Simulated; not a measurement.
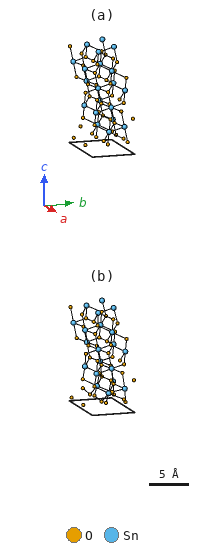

The structure of a slab of composition SnO₂ (cut from the P4_2/mnm phase) before (top) and after (bottom) a relaxation, at one scale.

Style: ball-and-stick. Shown: the 2 × 1 repeat of the cell, outlined in the plane, without the vacuum (origin shifted), slightly off an axis.

Case: (1 0 1) slab, atoms relaxed. The slab is the (1 0 1) face of SnO2.

All numbers below come from DFT PBEsol, scalar-relativistic, plane waves, PAW.

The input:
```yaml
crystal:
  lattice:
    - [4.7689689531, 0.0, 0.0]
    - [0.0, 5.7498216037, 0.0]
    - [0.0, 0.0, 27.5046751998]
  atoms:
    - { symbol: O, position: [0.6937234957, 0.2106948553, 0.272680915] }
    - { symbol: O, position: [0.8062765043, 0.7106948553, 0.272680915] }
    - { symbol: O, position: [0.1937234957, 0.9772288095, 0.31020937] }
    - { symbol: O, position: [0.3062765043, 0.4772288095, 0.31020937] }
    - { symbol: Sn, position: [0.0, 0.6879236648, 0.3398755806] }
    - { symbol: Sn, position: [0.5, 0.1879236648, 0.3398755806] }
    - { symbol: O, position: [0.6937234957, 0.8986185202, 0.3695417911] }
    - { symbol: O, position: [0.8062765043, 0.3986185202, 0.3695417911] }
    - { symbol: O, position: [0.1937234957, 0.6651524744, 0.4070702461] }
    - { symbol: O, position: [0.3062765043, 0.1651524744, 0.4070702461] }
    - { symbol: Sn, position: [0.0, 0.3758473297, 0.4367364567] }
    - { symbol: Sn, position: [0.5, 0.8758473297, 0.4367364567] }
    - { symbol: O, position: [0.6937234957, 0.586542185, 0.4664026672] }
    - { symbol: O, position: [0.8062765043, 0.086542185, 0.4664026672] }
    - { symbol: O, position: [0.1937234957, 0.3530761392, 0.5039311222] }
    - { symbol: O, position: [0.3062765043, 0.8530761392, 0.5039311222] }
    - { symbol: Sn, position: [0.0, 0.0637709945, 0.5335973328] }
    - { symbol: Sn, position: [0.5, 0.5637709945, 0.5335973328] }
    - { symbol: O, position: [0.6937234957, 0.2744658499, 0.5632635433] }
    - { symbol: O, position: [0.8062765043, 0.7744658499, 0.5632635433] }
    - { symbol: O, position: [0.1937234957, 0.0409998041, 0.6007919984] }
    - { symbol: O, position: [0.3062765043, 0.5409998041, 0.6007919984] }
    - { symbol: Sn, position: [0.0, 0.7516946594, 0.6304582089] }
    - { symbol: Sn, position: [0.5, 0.2516946594, 0.6304582089] }
    - { symbol: O, position: [0.6937234957, 0.9623895147, 0.6601244194] }
    - { symbol: O, position: [0.8062765043, 0.4623895147, 0.6601244194] }
    - { symbol: O, position: [0.1937234957, 0.7289234689, 0.6976528745] }
    - { symbol: O, position: [0.3062765043, 0.2289234689, 0.6976528745] }
    - { symbol: Sn, position: [0.0, 0.4396183242, 0.727319085] }
    - { symbol: Sn, position: [0.5, 0.9396183242, 0.727319085] }
basis:
  ecutwfc: 420
kpoints:
  mp_grid: { grid: [6, 5, 1] }
hamiltonian:
  xc: pbesol
scf:
  occupations: { method: gaussian, width: 0.05 }
output:
  forces: true
  eigenvalues: true
  write_density: true
  write_potential: true
  elf: true
  volumetric_format: npy
relax:
  adjacent_minimum: "off"
  f_tol: 0.02
  max_steps: 60
efield:
  axis: 3
  dipole_correction: true
  ramp_width: 0.04
```

Command:
```bash
dft run input.yaml --threads 4 --pin off --max-ram 10240MiB --backend cpu --events-out ev --progress --plain --runs-dir out
```

Q: Describe what moved and what it gained.

A: Over 11 accepted moves (13 points after the start) the energy falls by 4.260 eV per cell of the calculation. The largest force component goes from 1.3 to 0.0039 eV/Å. The line search rejected the trial steps at points 9, 12 of the run, counted from 0. The largest moves relative to the structure's centre, 1.07 Å, are those of O1 and O2. O2 goes at 70° to the normal (+c side). Largest moves by element: O 1.07 Å, Sn 0.18 Å. The cell stays as it was. Among the contacts that change: O1–O3 2.925 → 1.434 Å, O3–Sn6 2.066 → 2.412 Å, O1–Sn6 2.070 → 2.171 Å, Sn5–O9 2.070 → 2.127 Å. New near contacts form, among them: O1–O3 (2.92 → 1.43 Å), O2–O4 (2.92 → 1.43 Å). Among the angles between lasting bonds that change: O1–Sn6–O10 180.0° → 156.4°, O1–Sn6–O4 78.3° → 99.3°, O1–Sn6–O3 90.0° → 109.3°. The run took 21 min on 4 threads of Arm Neoverse V1, with other jobs on the host, peak memory 2.9 GiB.
